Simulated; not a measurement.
Consider CdH$_{2}$O$_{2}$.

Space group P1. The cell comes from a database of computed structures, not from a measurement.

```
Cd H O
1.0
     3.43375    0.00000    0.00000
    -0.12069    5.70115    0.00000
    -1.64455   -2.82610    5.09378
Cd H O
2 4 4
Direct
  0.17153 0.15317 0.31449
  0.86395 0.84254 0.69890
  0.52710 0.72146 0.01288
  0.35882 0.32026 0.00175
  0.88325 0.37538 0.72972
  0.16204 0.65267 0.28256
  0.52859 0.88884 0.00802
  0.07731 0.31118 0.00395
  0.80081 0.39603 0.57127
  0.23740 0.83034 0.44071
```

Method: DFT r2SCAN, scalar-relativistic, plane waves, PAW.

**What makes up the frontier states of this crystal?**

It is gapped, with a Kohn–Sham gap of 2.3 eV at the computed k-points.
- The top of the valence band: O 2p (85 %) and Cd 4d (10 %) by Löwdin projection on a minimal orbital set; in space O about 80 %, Cd about 15 % and H little.
- The bottom of the conduction band: Cd 5s (50 %), O 2s (25 %) and H 1s (15 %) by Löwdin projection on a minimal orbital set; in space O about 60 %, Cd about 35 % and H little. The two measures disagree here: the projection uses a minimal set of atomic orbitals, while the spatial cells share out diffuse density by volume.

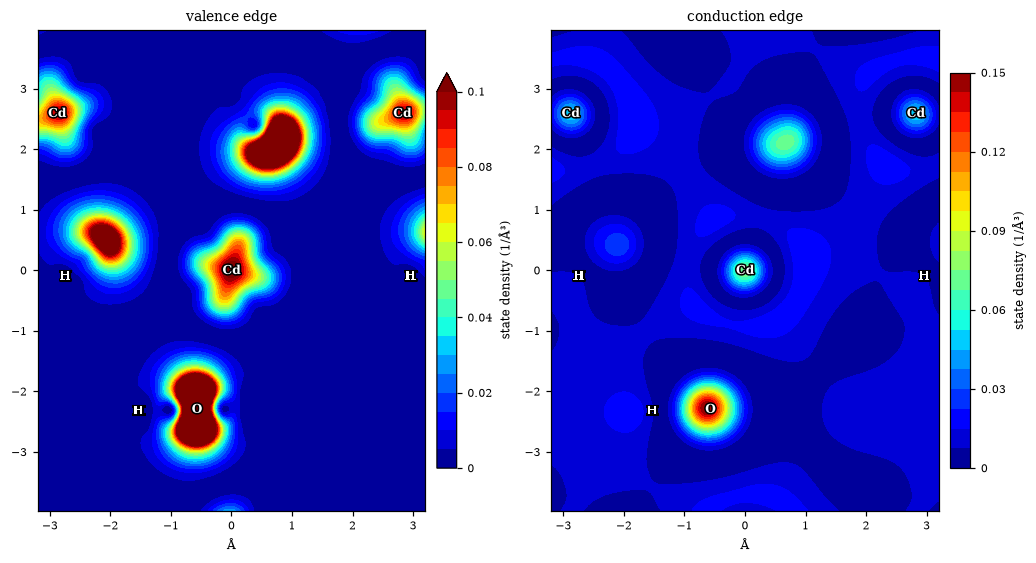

Computed densities of these states (windows −0.6 to 0.0 eV and +2.3 to +2.9 eV about the valence-band maximum) on the (101) plane of the conventional cell.

In a PAW calculation such maps are meaningful between the atoms, not at the nuclei.

The run took 33 s on 2 threads of Intel(R) Xeon(R) Platinum 8488C (Sapphire Rapids), on a shared host, peak memory 0.97 GiB.
